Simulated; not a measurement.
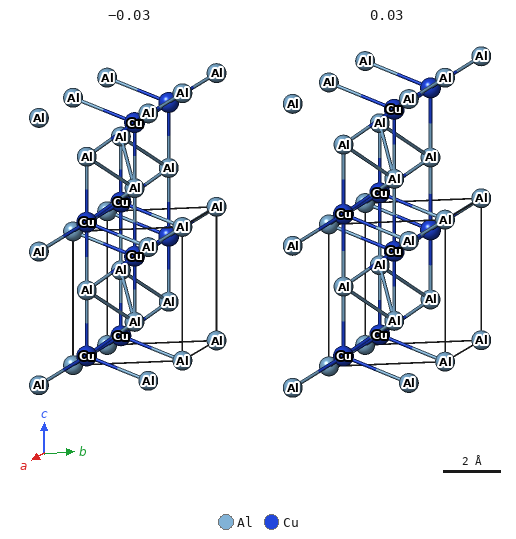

A crystal of Al$_{3}$Cu$_{2}$ (set up in P-3m1), under equal strain along all axes (cell held, atoms relaxed), with energies (extrapolated to zero smearing) counted from the relaxed crystal, which is the row at zero. The picture shows the first and the last member. The picture is a ball-and-stick view of the cell of the calculation, repeated 2 × 1 × 2 with one cell outlined, seen slightly off an axis.

Computed with an electronic-structure code: DFT r2SCAN, scalar-relativistic, plane waves, PAW. (plane-wave cutoff 500 eV; k-point mesh 12 × 12 × 8; occupations gaussian; smearing width 0.1 eV; no spin polarisation; atoms relaxed in a fixed cell; force threshold 0.008 eV/Å)

```tsv
strain	energy (meV/atom)	a (Å)	c (Å)
−0.03	47.90	3.979	4.840
−0.02	20.51	4.020	4.890
−0.01	4.92	4.061	4.940
0.0	0.00	4.102	4.990
0.01	?	?	?
0.02	17.99	4.184	5.090
0.03	38.94	4.225	5.140
```

### Estimate the missing row from the others, and compare with the calculation.

A parabola through three neighbouring rows (0.0, 0.02, 0.03) gives, with Lagrange weights, (0.3333)(0.00) + (1.0000)(17.99) + (−0.3333)(38.94) = 5.01 meV/atom. The calculation gives 4.69 meV/atom (a = 4.143 Å, c = 5.040 Å). The estimate is 0.32 meV/atom too high. From the first member to the last: Al–Al 2.708 → 2.893 Å, Al–Cu 2.421 → 2.576 Å, Al–Cu 2.468 → 2.621 Å.

The whole series:

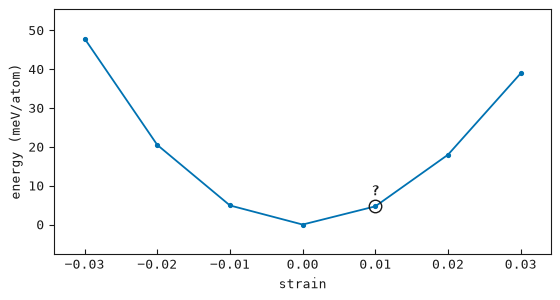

Whether another phase lies lower wasn't checked.

Wall-clock times with 5 atoms in the input, where recorded: r2SCAN single point, 60 s on one thread of AMD EPYC 7R43 (Zen 3); r2SCAN relaxation (6 runs), 2.6 to 3.7 min each on one thread of Intel Xeon at 2.5 GHz (Skylake/Cascade Lake). Launch command: `dft run input.yaml --threads 1 --pin off --max-ram 2560MiB --backend cpu --events-out ev --progress --plain --runs-dir out`. The times give a sense of scale, and aren't a controlled comparison. The hosts were shared, and the program was a development build.
